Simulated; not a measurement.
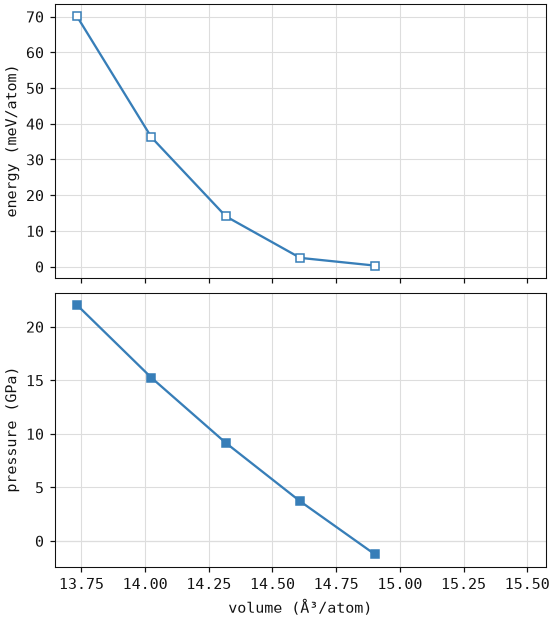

Plotted: energy and pressure against volume for TiOs, space group Pm-3m (No. 221).

Starting cell:
```cif
data_structure
_symmetry_space_group_name_H-M 'P 1'
_symmetry_Int_Tables_number 1
_cell_length_a 3.0800
_cell_length_b 3.0800
_cell_length_c 3.0800
_cell_angle_alpha 90.000
_cell_angle_beta 90.000
_cell_angle_gamma 90.000
_cell_volume 29.22
loop_
_atom_site_label
_atom_site_type_symbol
_atom_site_fract_x
_atom_site_fract_y
_atom_site_fract_z
_atom_site_occupancy
Os1 Os 0.00000 0.00000 0.00000 1
Ti1 Ti 0.50000 0.50000 0.50000 1
```

How it was computed, with an electronic-structure code: plane-wave DFT, no spin polarisation; energies at scaled volumes of the given cell, shape and fractions fixed, counted from the fit's minimum, third-order Birch-Murnaghan fit. Level: PBE.

k mesh 9×9×9; occupations Fermi–Dirac; smearing width 0.05 eV; potentials built-in PAW; wave cutoff 420 eV; density cutoff 1680 eV.

The points at volume 15.19 Å³/atom and 15.49 Å³/atom are left out of the plot. What values does the calculation give there?

| volume (Å³/atom) | energy (meV/atom) | pressure (GPa) |
| --- | --- | --- |
| 15.19 | 6.69 | −5.69 |
| 15.49 | 20.78 | −9.70 |

Run time: the PBE equation of state behind this (2 atoms in its input) took 5.9 s of wall time on 2 threads of Arm Neoverse V1. The host was shared, and the program was a development build.
